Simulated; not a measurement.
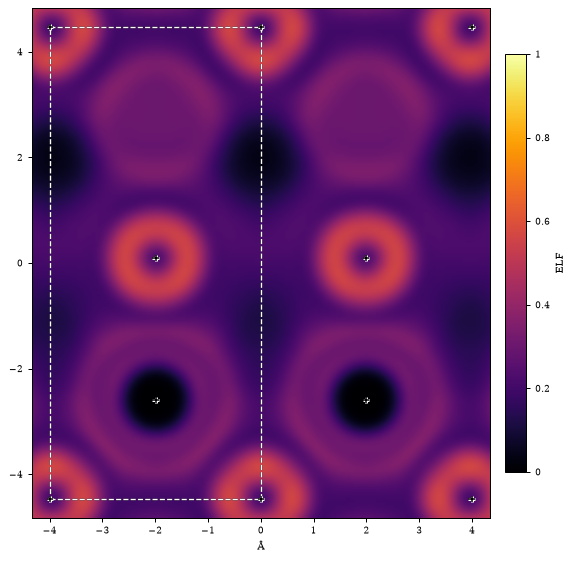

The electron localisation function on a plane through atoms (crosses mark nuclei in the plane).

Method: DFT PBE, scalar-relativistic, plane waves, PAW.

Candidates:
A. CsFe2As2, a = 3.67 Å, b = 3.67 Å, c = 16.01 Å, α = 90.00°, β = 90.00°, γ = 90.00°. Space group I4/mmm; a cell that goes back to a database of computed crystals (as listed there, or changed since), not necessarily the ambient phase; not relaxed (largest force 0.5 eV/Å); spin-polarised.
B. SnPd, a = 6.22 Å, b = 3.99 Å, c = 6.44 Å, α = 90.00°, β = 90.00°, γ = 90.00°. Space group Pnma.
C. Ta, a = 3.32 Å, b = 3.32 Å, c = 3.32 Å, α = 90.00°, β = 90.00°, γ = 90.00°. Space group Im-3m; a cell that goes back to a database of computed crystals (as listed there, or changed since), not necessarily the ambient phase; computed without spin polarisation.

Question: Which candidate gave the map?

Answer: Candidate B: SnPd on the (101) plane of the conventional cell, which holds Sn and Pd. Sn–Pd (2.70 Å): the ELF is about 0.30 at the midpoint (no localised pair shows between them). Sn–Pd (2.74 Å): the ELF is about 0.35 at the midpoint: no localised pair shows between them.

Wall time of the runs: PBE cell relaxation, 6.6 s on one thread; PBE single point (2 runs, 5 to 8 atoms), 3.3 to 4.3 min each on 1 to 2 threads. They ran on various Arm Neoverse and Intel Xeon processors. The times give a sense of scale, and aren't a controlled comparison. The hosts were shared with other jobs. The program was a development build.
